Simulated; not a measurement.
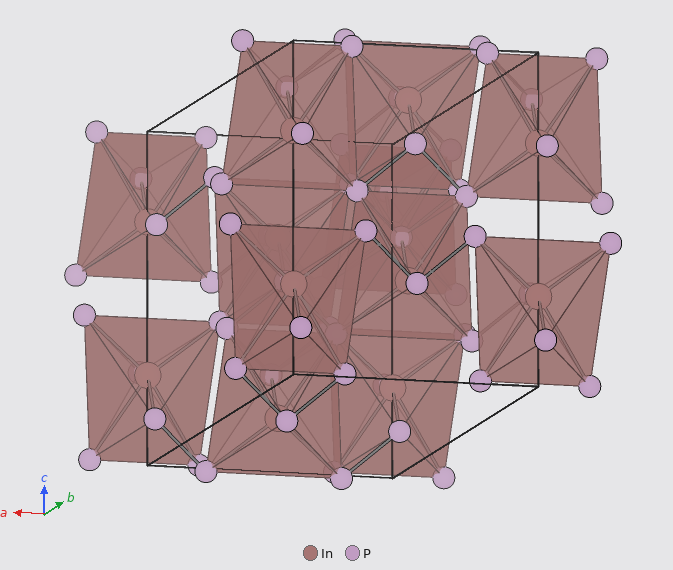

An orthographic polyhedral view of the structure, from a general direction. Atoms at the boundary of the conventional unit cell (the box) are drawn once for each face, edge or corner they touch. Some neighbours outside the box are added.

InP3, space group R-3m (No. 166), a = 6.88 Å, b = 6.88 Å, c = 10.51 Å, α = 90.00°, β = 90.00°, γ = 120.00°.

Computational set-up: DFT r2SCAN, scalar-relativistic, plane waves, PAW, a basis cut at 500 eV, k-points about 0.20 Å⁻¹ apart, Gaussian smearing of 0.15 eV, no spin polarisation.

Question: What is the band gap, if any?

Answer: No gap: in this calculation bands cross the Fermi level.

Question: What is the pressure at this volume?

Answer: The computed pressure is 17.6 GPa (compressed: it would expand). The stress isn't hydrostatic: its largest component is 23.9 GPa in size.

The structure comes from a structure as deposited in the Crystallography Open Database. The cell was then strained or its atoms displaced on purpose. It was the input of a calculation with the program.

At this level of theory the run's own cell isn't at rest (compressed, at 18 GPa and forces up to 1.4 eV/Å), so its distances can differ from those at equilibrium, the more so the softer the solid.

The r2SCAN single point behind this (8 atoms in its input) took 17 s of wall time on 2 threads of Arm Neoverse V1, with a peak memory of 0.73 GiB. The command was `dft run input.yaml --threads 2 --pin off --max-ram 5120MiB --backend cpu --events-out ev --progress --plain --runs-dir out`. The host was shared with other jobs. The program was a development build.
